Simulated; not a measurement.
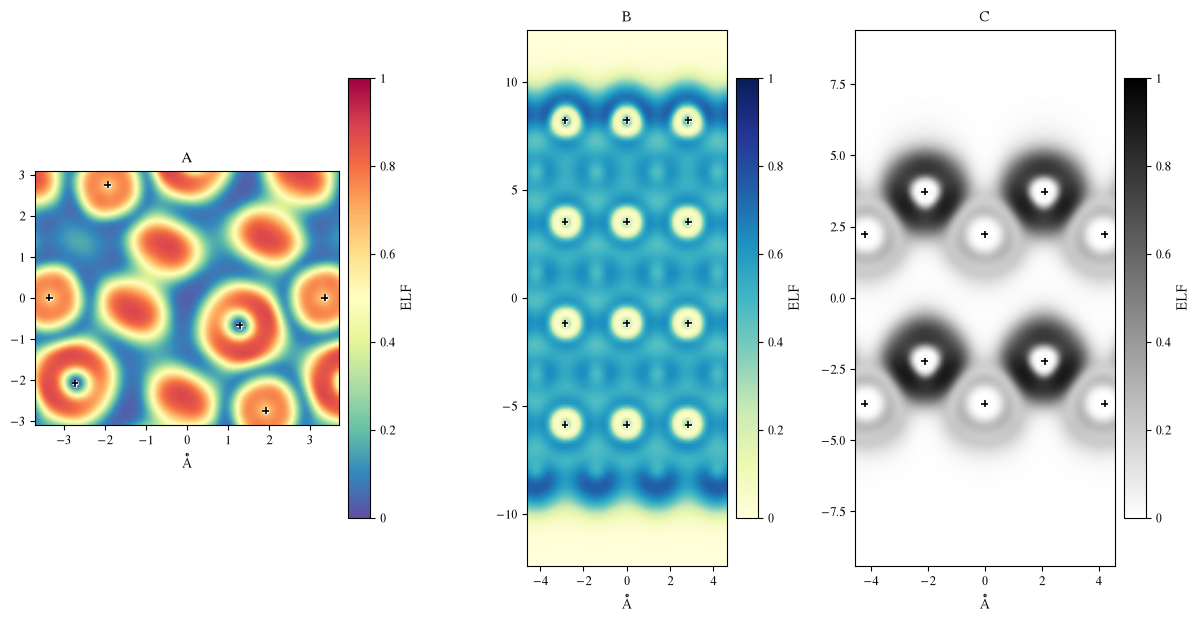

The electron localisation function of 3 systems, each on a plane through atoms (crosses mark nuclei in the plane).

The calculation used an electronic-structure code, DFT PBE, scalar-relativistic, plane waves, PAW.

System 1: InP (slab), the (100) plane of the calculation cell, a cut from vacuum to vacuum. Not relaxed (largest force component 0.5 eV/Å).

```
CELL_PARAMETERS angstrom
4.21440 0.00000 0.00000
0.00000 4.21440 0.00000
0.00000 0.00000 25.43012
ATOMIC_POSITIONS crystal
P 0.00000 0.50000 0.29493
In 0.50000 0.50000 0.35352
P 0.50000 0.00000 0.41211
In 0.00000 0.00000 0.47070
P 0.00000 0.50000 0.52930
In 0.50000 0.50000 0.58789
P 0.50000 0.00000 0.64648
In 0.00000 0.00000 0.70507
```

System 2: Al (slab), the (11̄0) plane of the calculation cell, a cut from vacuum to vacuum. 

System 3: VN₂, the (111) plane of the conventional cell. Space group I4/mcm; not relaxed (largest force 0.8 eV/Å); computed pressure about −18 GPa in this cell; the program warned that a starting moment wasn't kept; spin-polarised, but the moments vanished.

Which map belongs to which system?

Answer. Panel A is system 3, VN₂: the plane holds V and N. V–N (2.17 Å): the ELF peaks at about 0.90 in the valence shell of N, 0.7 Å from its nucleus, and is about 0.30 at the midpoint (no shared electron pair shows on this line). Panel B is system 2, Al: the plane holds Al. Al–Al (2.85 Å): the ELF peaks at about 0.60 between the atoms. Panel C is system 1, InP: the plane holds In and P. In–P (2.58 Å): the ELF peaks at about 0.90 in the valence shell of P, 0.9 Å from its nucleus, and is about 0.50 at the midpoint.

Timing: 3 timed runs behind this (PBE single point; inputs of 6 to 8 atoms) took 11 to 63 s of wall time each, on one thread of virtual AMD Turin (Zen 5). Launch command: `dft run input.yaml --threads 1 --pin off --max-ram 2560MiB --backend cpu --events-out ev --progress --plain --runs-dir out`. The hosts were shared with other jobs. The program was a development build.
